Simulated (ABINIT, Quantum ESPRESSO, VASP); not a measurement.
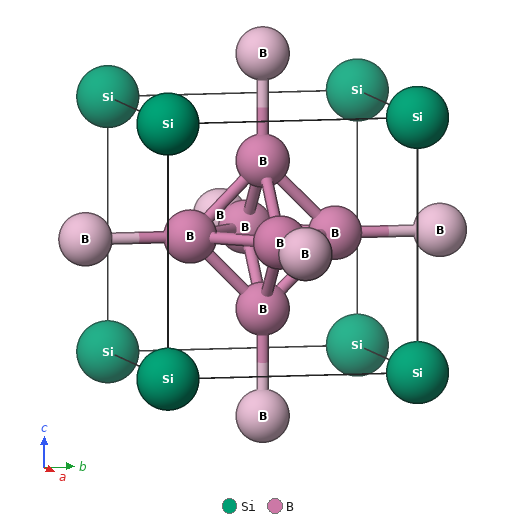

SiB₆, CaB₆ type, space group Pm-3m (No. 221), a = 4.130 Å, b = 4.130 Å, c = 4.130 Å, α = 90.00°, β = 90.00°, γ = 90.00°. This ball-and-stick model is shown slightly off an axis. The box is the conventional unit cell; atoms on or close to its faces, edges and corners are drawn wherever they repeat. Outside the box, the atoms bonded to those within are drawn, in fainter colours. The cell is a structure as deposited in the Crystallography Open Database.

One fixed geometry in three programs or potential sets. Alike in all runs: functional PBE; k mesh 7 × 7 × 7 on the run's cell of 7 atoms; occupations fermi-dirac, width 0.05 eV; no spin polarisation; no spin-orbit coupling.

| program | gap (eV) | pressure (GPa) |
| --- | --- | --- |
| ABINIT (JTH PAW PBE v2.0) | 0.50 | 4.2 |
| VASP (PBE potentials, release 64 Si, B) | ? | ? |
| Quantum ESPRESSO (SSSP 1.3 efficiency) | 0.50 | 3.5 |

> Estimate the row of VASP (PBE potentials, release 64 Si, B).

A gap of 0.50 eV and a pressure of 4.1 GPa. The other rows span 0.50 to 0.50 eV and 3.5 to 4.2 GPa.

Gaps are the least found on the k-mesh; a mesh with odd divisions misses some points on the zone boundary, so where the band edges lie there the true gap is smaller. Plane-wave pressures hold the error of each finite cutoff.

Wall time of the runs with 7 atoms in the input: PBE single point in Quantum ESPRESSO, 32 s on one thread of Arm Neoverse V1. The hosts were shared with other jobs. The version of Quantum ESPRESSO was 7.5.
